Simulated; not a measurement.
Al$_{2}$O$_{3}$: band-structure calculation (part 2 of 2)

The same run, continued: Al$_{2}$O$_{3}$ (C2/c, 10 atoms in the cell); DFT, HSE06, plane waves, PAW, no spin polarisation; cutoff 420 eV, 4×4×4 k-mesh, fixed occupations. The structure derives from a Materials Project entry. The geometry comes from this level: r2SCAN.

Geometry of the input (Å; fractional positions):
```
4.3693  -2.8526  0.0247
4.3693  2.8526  0.0247
-2.1310  0.0000  4.6229
Al 0.0743  0.2561  0.5799
Al 0.9257  0.7439  0.4201
Al 0.2561  0.0743  0.0799
Al 0.7439  0.9257  0.9201
O  0.1771  0.3953  0.3498
O  0.0415  0.9585  0.2500
O  0.6047  0.8229  0.1502
O  0.8229  0.6047  0.6502
O  0.9585  0.0415  0.7500
O  0.3953  0.1771  0.8498
```

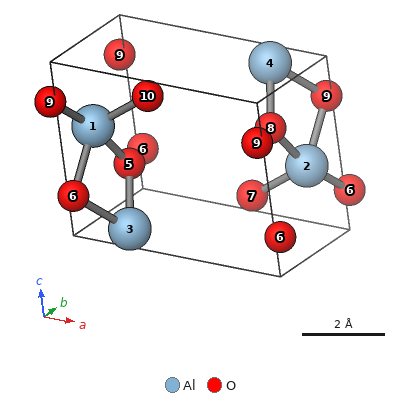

Fig. 1: The structure (ball-and-stick view of the cell of the calculation, seen slightly off an axis; atoms are numbered from 1 in the order of the input).

**File bands.tsv**
```
# k_distance	band_0	band_1	band_2	band_3	band_4	band_5	band_6	band_7	band_8	band_9	band_10	band_11	band_12	band_13	band_14	band_15	band_16	band_17	band_18	band_19	band_20	band_21	band_22	band_23	band_24	band_25	band_26	band_27	band_28	band_29
# fermi_ev = 2.524726
# lock_threshold_ev = 1e-6
# [0, 0, 0] at k_distance = 0.000000
# [-0.3785306557, 0.3785306557, 0] at k_distance = 0.833766
# [-0.6214693443, -0.3785306557, 0] at k_distance = 1.805454
# [-0.5, -0.5, 0] at k_distance = 2.073007
# [-0.5, -0.5, 0.5] at k_distance = 2.750828
# [-0.7127061052, -0.2872938948, 0.5] at k_distance = 3.219342
# [-0.2872938948, 0.2872938948, 0.5] at k_distance = 4.025923
# [0, 0, 0.5] at k_distance = 4.658727
# [-0.5, 0, 0.5] at k_distance = 5.336312
# [-0.104167, -0.104167, 0.072917] at k_distance = 6.098680
# levels_relative_to = fermi_ev
# free_energy_ev = -5569.837814
# largest_residual_norms_ev = 2.132e-4 2.264e-4 2.637e-4 2.918e-4 3.498e-4 2.749e-4 1.198e-3 1.477e-3 1.282e-3 1.246e-3 1.163e-3 1.272e-3 1.223e-3 1.692e-3 1.834e-3 1.327e-3 1.350e-3 2.029e-3 1.433e-3 9.982e-4 1.472e-3 1.253e-3 1.158e-3 1.068e-3 1.656e-3 1.533e-3 1.833e-3 1.913e-3 1.556e-3 1.717e-3
0.000000	-20.216548	-18.598930	-18.376028	-18.244126	-17.892981	-17.466044	-6.812846	-6.584650	-5.276817	-4.861381	-4.366764	-3.966035	-3.109405	-2.928219	-2.889458	-1.984701	-1.650604	-1.403051	-1.029006	-0.995082	-0.648194	-0.624774	-0.058865	0.000000	6.553665	10.415734	11.292389	11.577542	11.601121	12.055881
0.833766	-19.755987	-19.076089	-18.647358	-18.103145	-17.768137	-17.627329	-6.371478	-5.538409	-5.395594	-4.514712	-4.261434	-4.011167	-3.869745	-2.769776	-2.448161	-2.359344	-1.893028	-1.403901	-1.369441	-1.260198	-1.106457	-0.589411	-0.539707	-0.427090	9.439396	9.803376	10.182302	11.323527	11.633257	12.187119
1.805454	-19.755987	-19.076089	-18.647358	-18.103145	-17.768137	-17.627329	-6.371478	-5.538409	-5.395594	-4.514712	-4.261434	-4.011167	-3.869745	-2.769776	-2.448161	-2.359344	-1.893028	-1.403901	-1.369441	-1.260198	-1.106457	-0.589411	-0.539707	-0.427090	9.439396	9.803376	10.182302	11.323527	11.633257	12.187119
2.073007	-19.680462	-19.170183	-18.660870	-17.947572	-17.782962	-17.757696	-6.237294	-5.639811	-5.189340	-4.454959	-4.413631	-3.925164	-3.644025	-2.803978	-2.761278	-2.570182	-1.924425	-1.575103	-1.516313	-1.275714	-1.088603	-0.486728	-0.344441	-0.284251	9.488907	9.521779	10.672343	11.833144	11.881694	12.012202
2.750828	-19.302630	-19.302630	-18.510043	-18.510043	-17.745114	-17.745114	-5.569571	-5.569571	-4.937915	-4.937915	-4.101039	-4.101039	-2.962274	-2.962274	-2.426963	-2.426963	-1.966075	-1.966075	-1.854444	-1.854444	-0.828698	-0.828698	-0.644104	-0.644104	9.767307	9.767307	11.065847	11.065847	12.343355	12.343355
3.219342	-19.354048	-19.354048	-18.470432	-18.470432	-17.715423	-17.715423	-5.540711	-5.540711	-4.981151	-4.981151	-4.039303	-4.039303	-3.442240	-3.442240	-2.790879	-2.790879	-1.731211	-1.731211	-1.425337	-1.425337	-0.783697	-0.783697	-0.425521	-0.425521	9.968834	9.968834	10.528343	10.528343	12.092142	12.092142
4.025923	-19.354048	-19.354048	-18.470432	-18.470432	-17.715423	-17.715423	-5.540711	-5.540711	-4.981151	-4.981151	-4.039303	-4.039303	-3.442240	-3.442240	-2.790879	-2.790879	-1.731211	-1.731211	-1.425337	-1.425337	-0.783697	-0.783697	-0.425521	-0.425521	9.968834	9.968834	10.528343	10.528343	12.092142	12.092142
4.658727	-19.512371	-19.512371	-18.337879	-18.337879	-17.619985	-17.619985	-6.381988	-6.381988	-4.451497	-4.451497	-4.228151	-4.228151	-3.490798	-3.490798	-2.398062	-2.398062	-1.783832	-1.783832	-1.310205	-1.310205	-0.503951	-0.503951	-0.383229	-0.383229	9.091854	9.091854	10.337917	10.337917	12.305961	12.305961
5.336312	-19.480547	-19.227910	-18.699159	-18.161348	-17.878148	-17.614706	-5.872422	-5.461352	-4.874783	-4.819579	-4.373175	-3.887971	-3.641174	-3.095409	-2.656652	-2.578450	-2.367796	-1.897844	-1.470299	-1.073302	-1.023780	-0.571208	-0.294678	-0.265855	9.457611	10.056302	10.418381	11.343908	11.411845	12.363395
6.098680	-20.180410	-18.600869	-18.409911	-18.258553	-17.880002	-17.491744	-6.749616	-6.510698	-5.249131	-4.892913	-4.237879	-4.051625	-3.081743	-2.865901	-2.854660	-2.094503	-1.600239	-1.487977	-1.157546	-0.965944	-0.757389	-0.592247	-0.188555	0.012530	6.749151	10.469770	11.248108	11.584619	11.599483	12.043743
```

**File rho_z.tsv**
```
# z_ang	rho[e/angstrom^3]
# format = dft-planar-average/11
# lattice	4.369304783	-2.852572870	0.024717728
# lattice	4.369304783	2.852572870	0.024717728
# lattice	-2.131010751	0.000000000	4.622863225
# sites	10
# site	13	0.207937502	0.518749749	2.688969320
# site	13	6.399661314	-0.518749749	1.983329360
# site	13	1.273442877	-0.518749749	0.377537707
# site	13	5.334155939	0.518749749	4.294760973
# site	8	1.755350619	0.622486419	1.631154382
# site	8	3.836552096	2.616024180	1.180433534
# site	8	5.917753573	0.622486419	0.729712685
# site	8	4.852248198	-0.622486419	3.041144298
# site	8	2.771046720	-2.616024180	3.491865146
# site	8	0.689845243	-0.622486419	3.942585995
0.000000	1.893036e-1
0.141400	2.050953e-1
0.282799	2.516390e-1
0.424199	3.210386e-1
0.565599	3.977208e-1
0.706999	4.695737e-1
0.848398	5.304781e-1
0.989798	5.736356e-1
1.131198	5.950408e-1
1.272598	6.003748e-1
1.413997	5.950408e-1
1.555397	5.736356e-1
1.696797	5.304781e-1
1.838196	4.695737e-1
1.979596	3.977208e-1
2.120996	3.210386e-1
2.262396	2.516390e-1
2.403795	2.050953e-1
2.545195	1.893036e-1
2.686595	2.050953e-1
2.827994	2.516390e-1
2.969394	3.210386e-1
3.110794	3.977208e-1
3.252194	4.695737e-1
3.393593	5.304781e-1
3.534993	5.736356e-1
3.676393	5.950408e-1
3.817793	6.003748e-1
3.959192	5.950408e-1
4.100592	5.736356e-1
4.241992	5.304781e-1
4.383391	4.695737e-1
4.524791	3.977208e-1
4.666191	3.210386e-1
4.807591	2.516390e-1
4.948990	2.050953e-1
```

**File v_z.tsv**
```
# z_ang	v_es[eV]	v_tot[eV]
# format = dft-planar-average/11
# xc	hse06
# density_cutoff_ev	1680
# datasets	Al=:simpson_from_first_knot:soft:fock:shift=0	O=:simpson_from_first_knot:soft:fock:shift=0
# lattice	4.369304783	-2.852572870	0.024717728
# lattice	4.369304783	2.852572870	0.024717728
# lattice	-2.131010751	0.000000000	4.622863225
# sites	10
# site	13	0.207937502	0.518749749	2.688969320
# site	13	6.399661314	-0.518749749	1.983329360
# site	13	1.273442877	-0.518749749	0.377537707
# site	13	5.334155939	0.518749749	4.294760973
# site	8	1.755350619	0.622486419	1.631154382
# site	8	3.836552096	2.616024180	1.180433534
# site	8	5.917753573	0.622486419	0.729712685
# site	8	4.852248198	-0.622486419	3.041144298
# site	8	2.771046720	-2.616024180	3.491865146
# site	8	0.689845243	-0.622486419	3.942585995
0.000000	3.986575e0	-3.208408e0
0.141400	3.793160e0	-3.423743e0
0.282799	3.543602e0	-3.787895e0
0.424199	3.447543e0	-4.106675e0
0.565599	3.241125e0	-4.558864e0
0.706999	2.830129e0	-5.185190e0
0.848398	2.497403e0	-5.683563e0
0.989798	2.355703e0	-5.928919e0
1.131198	2.202424e0	-6.153929e0
1.272598	2.094927e0	-6.295542e0
1.413997	2.202424e0	-6.153929e0
1.555397	2.355703e0	-5.928919e0
1.696797	2.497403e0	-5.683563e0
1.838196	2.830129e0	-5.185190e0
1.979596	3.241125e0	-4.558864e0
2.120996	3.447543e0	-4.106675e0
2.262396	3.543602e0	-3.787895e0
2.403795	3.793160e0	-3.423743e0
2.545195	3.986575e0	-3.208408e0
2.686595	3.793160e0	-3.423743e0
2.827994	3.543602e0	-3.787895e0
2.969394	3.447543e0	-4.106675e0
3.110794	3.241125e0	-4.558864e0
3.252194	2.830129e0	-5.185190e0
3.393593	2.497403e0	-5.683563e0
3.534993	2.355703e0	-5.928919e0
3.676393	2.202424e0	-6.153929e0
3.817793	2.094927e0	-6.295542e0
3.959192	2.202424e0	-6.153929e0
4.100592	2.355703e0	-5.928919e0
4.241992	2.497403e0	-5.683563e0
4.383391	2.830129e0	-5.185190e0
4.524791	3.241125e0	-4.558864e0
4.666191	3.447543e0	-4.106675e0
4.807591	3.543602e0	-3.787895e0
4.948990	3.793160e0	-3.423743e0
```

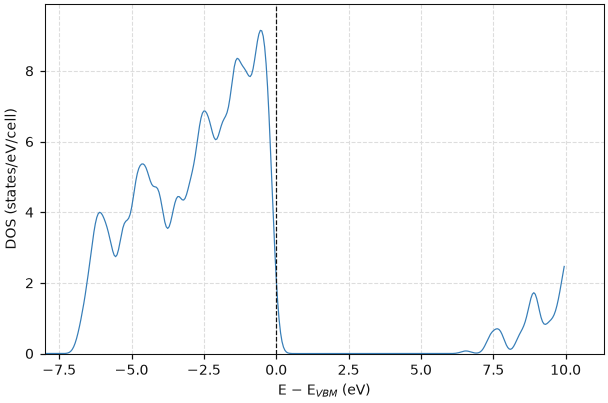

Fig. 2: Density of states (the curve is built from the levels of the k mesh with Gaussians 0.4 eV wide, which also blur the band edges), with energies from the valence-band top. There is a gap of 6.55 eV on the k-point mesh. Small ripples come from the finite k-point mesh.

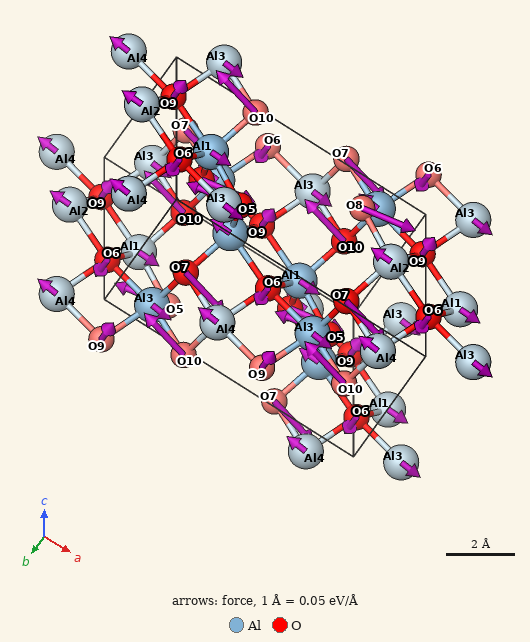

Fig. 3: Forces on the atoms as pink arrows (ball-and-stick view of the cell 2 times as large as that of the calculation, set on its symmetry axes, seen at an oblique angle; neighbours outside the cell are drawn fainter; atoms are numbered from 1 in the order of the input). The largest act on O5, O7, O8, O10 (0.09 eV/Å); O6, O9 (0.05 eV/Å); all 4 Al atoms (0.04 eV/Å). The geometry is not a stationary point of this energy.

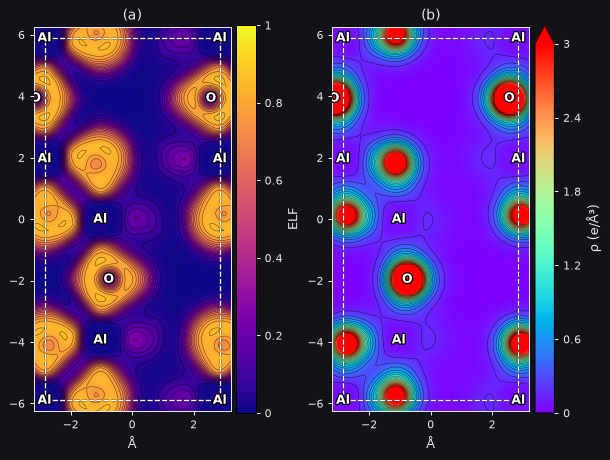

Fig. 4: (a) electron localisation function; (b) valence charge density (pseudo) on the (101) plane of the conventional cell. The section cuts through Al and O sites. Al–O (1.99 Å): the density is about 0.48 e/Å³ at the midpoint; the ELF is about 0.75 at the midpoint. Away from the nuclei the density in this plane falls to 0.006 e/Å³ at its lowest. The plotted fields are those of the smooth pseudo-waves, so they aren't physical inside the PAW spheres.

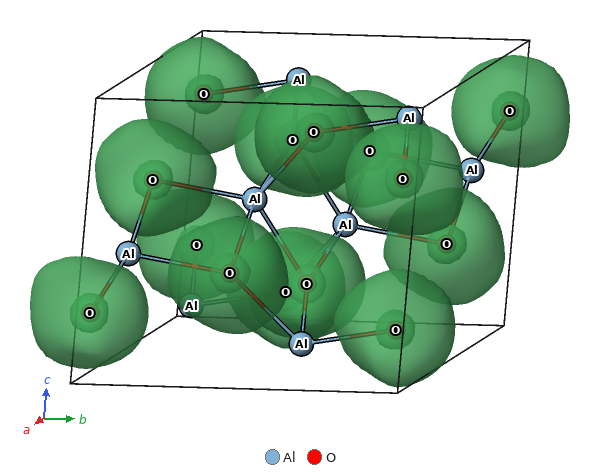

Fig. 5: Isosurface of the electron localisation function at 0.65 (green), seen slightly off an axis. Only the valence region is drawn (cores and ρ < 0.01 e/Å³ removed). Sticks mark near contacts. The outline is the cell set on symmetry axes. Values along some short contacts: Al–O (1.76 Å): the ELF is about 0.80 at the midpoint. Al–O (1.86 Å): the ELF is about 0.80 at the midpoint.

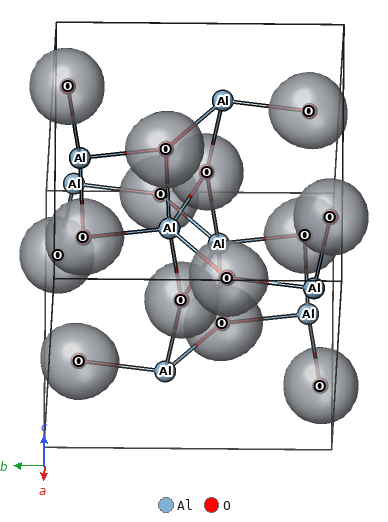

Fig. 6: Isosurface of the valence electron density at 1 e/Å³ (grey), seen at an oblique angle. Sticks mark near contacts. The outline is the cell set on symmetry axes. At this value the density breaks into separate islands; it holds about 60 % of the electrons treated as valence. It is pinched off along the Al–O (1.76 Å), Al–O (1.86 Å) and Al–O (1.99 Å) contacts. On the grid the lowest density along these lines, outside the cores, is 0.62 e/Å³ (Al–O, 1.76 Å), 0.51 e/Å³ (Al–O, 1.86 Å) and 0.39 e/Å³ (Al–O, 1.99 Å).

Run time: the HSE06 single point behind this (10 atoms in its input) took 71 s on 4 threads of Arm Neoverse V2, with a peak memory of 2.1 GiB. Command: `dft run input.yaml --threads 4 --pin off --max-ram 6451MiB --backend cpu --events-out ev --progress --plain --runs-dir out`. The host was shared, and the program was a development build.
